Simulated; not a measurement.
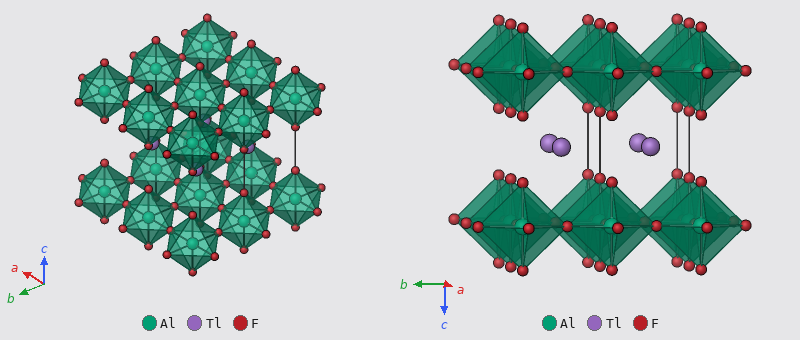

Polyhedra are drawn about Al (bonds: Al–F below 2 Å); other atoms are plain spheres. Two views of the same piece.

AlTlF₄ (space group P4/mmm, No. 123): a calculation's input that goes back to an entry of the Crystallography Open Database (an earlier step may have relaxed or displaced it).

Question: What figure surrounds each Al atom, and what does it share with the other drawn polyhedra?

Answer: Al: AlF6 octahedron, sharing corners with four neighbours.

Question: What is the connectivity of the polyhedra: isolated, groups, chains, layers or framework?

Answer: They form layers of corner-sharing octahedra parallel to (001).

Question: How far apart are the centres of linked polyhedra?

Answer: Centre to centre across a shared corner: 3.63 Å.

The PBEsol single point behind this (6 atoms in its input) took 3.2 s of wall time on 4 threads of Arm Neoverse N1, with a peak memory of 0.46 GiB. The host was shared with other jobs. The program was a development build.
